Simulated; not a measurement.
## Two runs on Sc₂C

System: Sc₂C (3 atoms in the cell).
Method of run 1: Kohn-Sham DFT of a periodic cell, HSE06 form with a typed share of exact exchange, built-in PAW, no spin polarisation.

The structure derives from a Materials Project entry. Text and figures count atoms from 1; the logs count them from 0 in places.

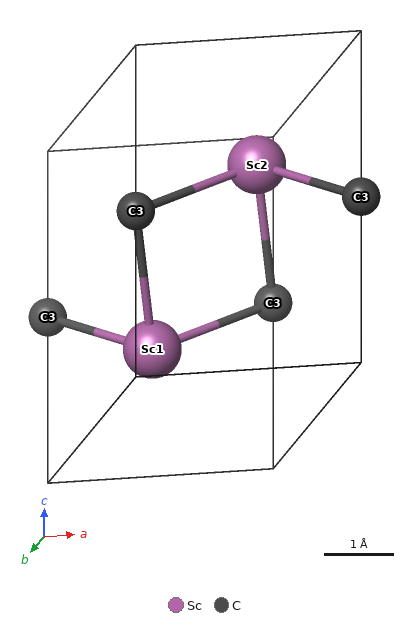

Fig. 1: The structure as given in the input (ball-and-stick view of the cell of the calculation, seen at an oblique angle; atoms are numbered from 1 in the order of the input). Near neighbours in the crystal (not all of them lie inside the picture): Sc has 3 C at 2.28 Å; C has 6 Sc at 2.28 Å.

### Input file, run 1
```yaml
crystal:
  lattice:
    - [3.3328371529, 0.0, 0.0]
    - [-1.6664185764, 2.8863216411, 0.0]
    - [0.0, 0.0, 5.64986816]
  atoms:
    - { symbol: Sc, position: [0.3333333333, 0.6666666667, 0.28243633] }
    - { symbol: Sc, position: [0.6666666667, 0.3333333333, 0.71756367] }
    - { symbol: C, position: [0.0, 0.0, 0.5] }
hamiltonian:
  xc: { exchange: pbe, correlation: pbe, exx: { coeff: 0.25, omega: 0.6 } }
  pseudopotentials: { kind: paw }
kpoints:
  mp_grid: { grid: [5, 5, 3] }
scf:
  occupations: { method: fermi_dirac, width: 0.05 }
output:
  forces: true
  stress: true
  eigenvalues: true
```

Command:
```bash
dft run input.yaml --threads 2 --pin off --max-ram 5632MiB --backend cpu --events-out ev --progress --plain --runs-dir out
```

Hardware: 2 threads of Arm Neoverse V1, 24 GiB of memory available, shared host.

### Output, shortened to warnings, some set-up lines, iterations and results (run 1)
```
Warning: output.stress: scf.convergence.dr2_threshold = 1e-7 eV (the SCF's general default) is looser than the 3e-10 eV advised for a printed stress (1e-10 eV for each atom of the cell: 3). What an SCF threshold leaves in a stress goes as its square root, and in the free energy as the threshold itself, and one threshold admits the most on a small cell: of the crystals measured, under no hybrid …
Warning: output.stress: scf.exx.energy_threshold = 1e-6 eV is looser than the 3e-8 eV advised for a stress under a hybrid functional (1e-8 eV for each atom of the cell: 3). Every SCF of the exchange loop can meet its threshold on dr2 while the loop round them stops early: no threshold on dr2 bounds what that leaves in the stress. Set scf.exx.energy_threshold to 3e-8 eV or tighter. The threshold …
Basis set: ecut = 420 eV, 1075 PW (Γ), exchange–correlation on 48×48×80 points (8 copies of the dense FFT grid, shifted against one another)
Symmetry: 12 space group operations
k-points: 12 of 75
Initial density: superposition of atomic densities (neutral atoms: chi_scale 0, normalization atom), corrected by the library's trained network
[...]
SCF iter   1: F=—  HF=-4523.870570 eV  |F-HF|=—  |Δ(HF+E_count)|=         —  Δρ=3.82e-3  dr2=7.91e-3  ethr=1.77e-3  ⟨swp⟩=5.1  Hψ=833  notcnv=0
SCF iter   2: F=—  HF=-4523.871209 eV  |F-HF|=—  |Δ(HF+E_count)|=   6.40e-4  Δρ=1.81e-3  dr2=1.56e-3  ethr=3.04e-5  ⟨swp⟩=3.1  Hψ=524  notcnv=0
SCF iter   3: F=—  HF=-4523.871673 eV  |F-HF|=—  |Δ(HF+E_count)|=   4.64e-4  Δρ=6.65e-4  dr2=5.99e-4  ethr=6.00e-6  ⟨swp⟩=3.1  Hψ=428  notcnv=0
SCF iter   4: F=—  HF=-4523.871572 eV  |F-HF|=—  |Δ(HF+E_count)|=   1.01e-4  Δρ=1.41e-4  dr2=1.06e-5  ethr=2.53e-8  ⟨swp⟩=5.0  Hψ=1061  notcnv=0
SCF iter   5: F=—  HF=-4523.871574 eV  |F-HF|=—  |Δ(HF+E_count)|=   1.85e-6  Δρ=4.12e-5  dr2=1.22e-6  ethr=1.09e-8  ⟨swp⟩=4.9  Hψ=571  notcnv=0
[... 15 lines ...]
SCF iter   3: F=—  HF=-4524.427966 eV  |F-HF|=—  |Δ(HF+E_count)|=   5.39e-7  Δρ=4.83e-6  dr2=1.34e-8  ethr=3.84e-11  ⟨swp⟩=5.7  Hψ=796  notcnv=0  defer=1
SCF iter   4: F=—  HF=-4524.427966 eV  |F-HF|=—  |Δ(HF+E_count)|=   3.42e-9  Δρ=6.51e-7  dr2=3.33e-9  ethr=1.02e-11  ⟨swp⟩=4.2  Hψ=629  notcnv=0
SCF iter   5: F=—  HF=-4524.427966 eV  |F-HF|=—  |Δ(HF+E_count)|=   2.48e-8  Δρ=6.85e-7  dr2=5.70e-10  ethr=1.00e-12  ⟨swp⟩=5.9  Hψ=642  notcnv=0
SCF iter   6: F=-4524.427966 eV  HF=-4524.427966 eV  |F-HF|=3.27e-11  |Δ(HF+E_count)|=   1.89e-9  Δρ=3.51e-7  dr2=8.24e-11  ethr=1.00e-12  ⟨swp⟩=5.2  Hψ=489  notcnv=0
SCF 3 converged in 6 iterations: F = -4524.427966 eV  dr2 = 8.24e-11
  Residual-converged pass: ⟨swp⟩=3.0  Hψ=392  notcnv=0  max |occ|·‖R‖ = 2.6e-7 eV (tolerance 2.7e-7 eV)  dr2=8.29e-11  dr2_onsite=7.20e-12  max |Δocc| = 5.0e-13
hybrid outer 2: dexx = +7.675e-7 eV, tail = 5.65e-9 eV, Δε = 1.04e-3 eV (about 1.69e-5 eV left of the loop's levels), ΔF = 3.24e-3 eV/Å (tail 3.51e-4)
hybrid SCF converged: 2 outer / 14 inner (+8 warm-up), last move |dexx| = 7.68e-7 eV, tail = 5.65e-9 eV
Stability not checked: this state was not tested for a lower state beside it, because the functional holds exact exchange (a hybrid, or Hartree-Fock), whose exchange loop this test does not read (fock_operator; see scf.lower_state_search)
Free energy (F): -4524.427966 eV
Frozen-core exchange: fock
Harris-Foulkes:  -4524.427966 eV  (|F-HF|=3.27e-11)
Internal energy: -4524.408204 eV  (E = F + TS)
E sigma→0 (E₀):  -4524.418085 eV
Entropy (-TS):   -0.019762 eV (-6.587 meV/atom)
Fermi energy:    9.617094 eV
--- Per-component energies (eV) ---
  E_band       = -355.083498
  E_kinetic    = 610.212464
  E_local      = -1926.040706  (includes V_loc(G=0)·N_el)
  E_nonlocal   = 185.736672
  E_hartree    = 681.341583
  E_xc         = -221.435711
  E_vxc        = -269.110552  (∫ρ·V_xc dr)
  E_exx        = -58.369080  (= α·E_x^exact, valence–valence)
  E_paw        = -1986.499238  (= ΣΔE_a)
  E_vpaw       = -201.826817  (= ΣTr[D̂ρ^β])
  E_aug_tail   = 0.000033  (compensation charges beyond the density's cutoff)
  E_ewald      = -1809.017165
  E_core_change = -0.337056  (= ΣΔE_core)
  E_smearing   = -0.019762  (= −TS)
  E_closure    = 0.000000  (closes the sum)
  Σ components = -4524.427966   (vs F -4524.427966, Δ=0.00e0)
--- Forces (eV/Å), atoms counted from 1 ---
  atom   1  Sc     0.00000000     0.00000000     0.29133627
  atom   2  Sc    -0.00000000    -0.00000000    -0.29133627
  atom   3  C      0.00000000    -0.00000000     0.00000000
  max |Σ_I F_I| component: 2.78e-17 eV/Å
--- Stress (GPa, compression-positive) ---
       -1.009709      -0.000000       0.000000
       -0.000000      -1.009709       0.000000
       -0.000000       0.000000      -0.861560
  P = ⅓ Tr σ = -0.9603 GPa (-9.603 kbar)
```

Run 2 used a changed input.

### The two runs side by side

```tsv
quantity	run 1	run 2
outcome	converged	converged
free energy per atom (eV)	−1508.1427	−1508.1311
energy per atom, smearing taken to zero (eV)	−1508.1394	−1508.1278
gap on the mesh (eV)	0.00	0.00
pressure (GPa)	−0.96	−1.16
largest force (eV/Å)	0.291	0.334
SCF iterations	22	24
irreducible k-points	12	12
plane waves at Γ	1075	1075
wall time (shared host)	16 s	17 s
```

What was changed in the input?

The change (lines with − go, lines with + come):
```diff
-  xc: { exchange: pbe, correlation: pbe, exx: { coeff: 0.25, omega: 0.6 } }
+  xc: { exchange: pbe, correlation: pbe, exx: { coeff: 0.25, omega: 0.4 } }
```

The total energies belong to different methods, so their difference says nothing on which is more stable or more accurate. The pressure goes from −0.96 to −1.16 GPa. The largest force goes from 0.291 to 0.334 eV/Å. The SCF takes 24 iterations against 22.

### Output, shortened to warnings, some set-up lines, iterations and results (run 2)
```
Warning: output.stress: scf.convergence.dr2_threshold = 1e-7 eV (the SCF's general default) is looser than the 3e-10 eV advised for a printed stress (1e-10 eV for each atom of the cell: 3). What an SCF threshold leaves in a stress goes as its square root, and in the free energy as the threshold itself, and one threshold admits the most on a small cell: of the crystals measured, under no hybrid …
Warning: output.stress: scf.exx.energy_threshold = 1e-6 eV is looser than the 3e-8 eV advised for a stress under a hybrid functional (1e-8 eV for each atom of the cell: 3). Every SCF of the exchange loop can meet its threshold on dr2 while the loop round them stops early: no threshold on dr2 bounds what that leaves in the stress. Set scf.exx.energy_threshold to 3e-8 eV or tighter. The threshold …
Basis set: ecut = 420 eV, 1075 PW (Γ), exchange–correlation on 48×48×80 points (8 copies of the dense FFT grid, shifted against one another)
Symmetry: 12 space group operations
k-points: 12 of 75
Initial density: superposition of atomic densities (neutral atoms: chi_scale 0, normalization atom), corrected by the library's trained network
[...]
SCF iter   1: F=—  HF=-4523.870710 eV  |F-HF|=—  |Δ(HF+E_count)|=         —  Δρ=3.82e-3  dr2=7.91e-3  ethr=1.77e-3  ⟨swp⟩=5.1  Hψ=833  notcnv=0
SCF iter   2: F=—  HF=-4523.871352 eV  |F-HF|=—  |Δ(HF+E_count)|=   6.41e-4  Δρ=1.81e-3  dr2=1.56e-3  ethr=3.04e-5  ⟨swp⟩=3.1  Hψ=524  notcnv=0
SCF iter   3: F=—  HF=-4523.871816 eV  |F-HF|=—  |Δ(HF+E_count)|=   4.64e-4  Δρ=6.65e-4  dr2=6.00e-4  ethr=6.00e-6  ⟨swp⟩=3.1  Hψ=428  notcnv=0
SCF iter   4: F=—  HF=-4523.871715 eV  |F-HF|=—  |Δ(HF+E_count)|=   1.01e-4  Δρ=1.41e-4  dr2=1.05e-5  ethr=2.52e-8  ⟨swp⟩=5.0  Hψ=1061  notcnv=0
SCF iter   5: F=—  HF=-4523.871717 eV  |F-HF|=—  |Δ(HF+E_count)|=   1.85e-6  Δρ=4.10e-5  dr2=1.21e-6  ethr=1.09e-8  ⟨swp⟩=4.9  Hψ=569  notcnv=0
[... 17 lines ...]
SCF iter   5: F=—  HF=-4524.393239 eV  |F-HF|=—  |Δ(HF+E_count)|=   7.70e-8  Δρ=1.54e-6  dr2=1.61e-9  ethr=1.36e-12  ⟨swp⟩=6.1  Hψ=780  notcnv=0  defer=1
SCF iter   6: F=—  HF=-4524.393239 eV  |F-HF|=—  |Δ(HF+E_count)|=  3.73e-10  Δρ=2.63e-7  dr2=1.34e-9  ethr=1.29e-12  ⟨swp⟩=3.8  Hψ=520  notcnv=0
SCF iter   7: F=—  HF=-4524.393239 eV  |F-HF|=—  |Δ(HF+E_count)|=   6.41e-9  Δρ=6.07e-7  dr2=3.37e-10  ethr=1.00e-12  ⟨swp⟩=5.6  Hψ=528  notcnv=0
SCF iter   8: F=-4524.393239 eV  HF=-4524.393239 eV  |F-HF|=0.00e0  |Δ(HF+E_count)|=  7.28e-11  Δρ=5.20e-8  dr2=1.31e-10  ethr=1.00e-12  ⟨swp⟩=3.1  Hψ=432  notcnv=0
SCF 3 converged in 8 iterations: F = -4524.393239 eV  dr2 = 1.31e-10
  Residual-converged pass: ⟨swp⟩=3.0  Hψ=403  notcnv=0  max |occ|·‖R‖ = 2.5e-7 eV (tolerance 2.7e-7 eV)  dr2=1.30e-10  dr2_onsite=7.52e-14  max |Δocc| = 2.4e-13
hybrid outer 2: dexx = +2.245e-6 eV, tail = 1.21e-8 eV, Δε = 2.10e-3 eV (about 3.68e-5 eV left of the loop's levels), ΔF = 3.33e-3 eV/Å (tail 5.16e-4)
hybrid SCF converged: 2 outer / 16 inner (+8 warm-up), last move |dexx| = 2.24e-6 eV, tail = 1.21e-8 eV
Stability not checked: this state was not tested for a lower state beside it, because the functional holds exact exchange (a hybrid, or Hartree-Fock), whose exchange loop this test does not read (fock_operator; see scf.lower_state_search)
Free energy (F): -4524.393239 eV
Frozen-core exchange: fock
Harris-Foulkes:  -4524.393239 eV  (|F-HF|=0.00e0)
Internal energy: -4524.373792 eV  (E = F + TS)
E sigma→0 (E₀):  -4524.383515 eV
Entropy (-TS):   -0.019447 eV (-6.482 meV/atom)
Fermi energy:    9.672240 eV
--- Per-component energies (eV) ---
  E_band       = -363.822404
  E_kinetic    = 610.078585
  E_local      = -1924.062846  (includes V_loc(G=0)·N_el)
  E_nonlocal   = 184.979883
  E_hartree    = 680.076004
  E_xc         = -215.157386
  E_vxc        = -262.475894  (∫ρ·V_xc dr)
  E_exx        = -66.591023  (= α·E_x^exact, valence–valence)
  E_paw        = -1984.340047  (= ΣΔE_a)
  E_vpaw       = -199.312374  (= ΣTr[D̂ρ^β])
  E_aug_tail   = 0.000033  (compensation charges beyond the density's cutoff)
  E_ewald      = -1809.017165
  E_core_change = -0.339830  (= ΣΔE_core)
  E_smearing   = -0.019447  (= −TS)
  E_closure    = 0.000000  (closes the sum)
  Σ components = -4524.393239   (vs F -4524.393239, Δ=0.00e0)
--- Forces (eV/Å), atoms counted from 1 ---
  atom   1  Sc     0.00000000     0.00000000     0.33356699
  atom   2  Sc    -0.00000000    -0.00000000    -0.33356699
  atom   3  C      0.00000000    -0.00000000     0.00000000
  max |Σ_I F_I| component: 1.85e-17 eV/Å
--- Stress (GPa, compression-positive) ---
       -1.202619      -0.000000      -0.000000
       -0.000000      -1.202619       0.000000
       -0.000000       0.000000      -1.082793
  P = ⅓ Tr σ = -1.1627 GPa (-11.627 kbar)
```

For both runs: Warnings: the exchange loop's threshold is looser than advised for the stress; the SCF threshold is looser than advised for the printed stress.
